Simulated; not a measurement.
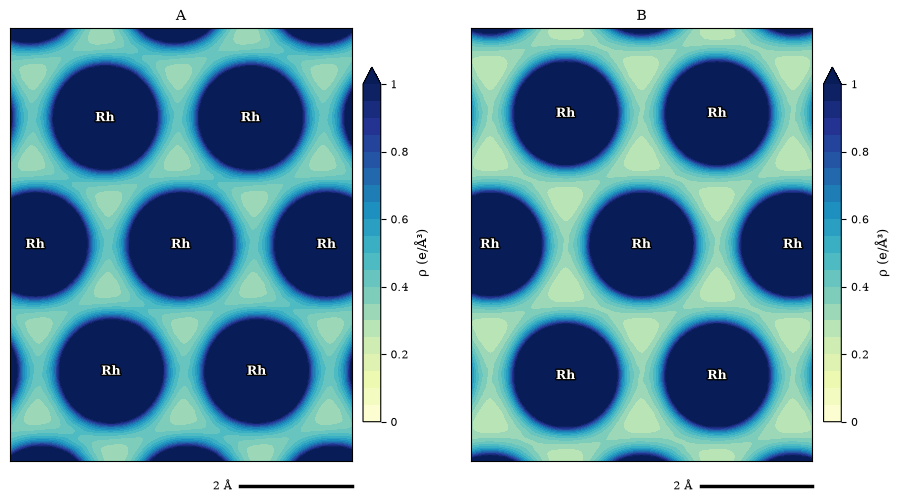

Rh. The valence charge density (pseudo) of two cells that differ in size and shape, on the (100) plane of each (indices in the axes of the calculation cell), at one length scale and on one colour scale; one has 12.6 and the other 15.8 Å³ an atom.

Theory: DFT PBE, scalar-relativistic, plane waves, PAW.

In a PAW calculation such maps are meaningful between the atoms, not at the nuclei.

The larger cell:

```cif
data_structure
_symmetry_space_group_name_H-M 'P 1'
_symmetry_Int_Tables_number 1
_cell_length_a 2.9307
_cell_length_b 2.7116
_cell_length_c 2.7116
_cell_angle_alpha 60.000
_cell_angle_beta 62.444
_cell_angle_gamma 62.444
_cell_volume 15.78
loop_
_atom_site_label
_atom_site_type_symbol
_atom_site_fract_x
_atom_site_fract_y
_atom_site_fract_z
_atom_site_occupancy
Rh1 Rh 0.00000 0.00000 0.00000 1
```

The smaller cell: a = 2.592 Å, b = 2.608 Å, c = 2.592 Å, α = 61.17°, β = 60.39°, γ = 61.17°.

### Which is the denser cell? Describe the effect of the change.

Panel A is the smaller cell, by 20 % in volume. From the larger cell to the smaller, the shortest Rh–Rh contact goes from 2.71 to 2.59 Å, and the density at its midpoint from 0.34 to 0.45 e/Å³; the pressure goes from −19 to 36 GPa.

Of two timed runs behind this (PBE single point), the shorter needed 32 s of wall time and the longer 45 s, on one thread (processor not recorded). Launch command: `dft run input.yaml --threads 1 --pin off --max-ram 1331MiB --backend cpu --events-out ev --progress --plain --runs-dir out`. The program was a development build.
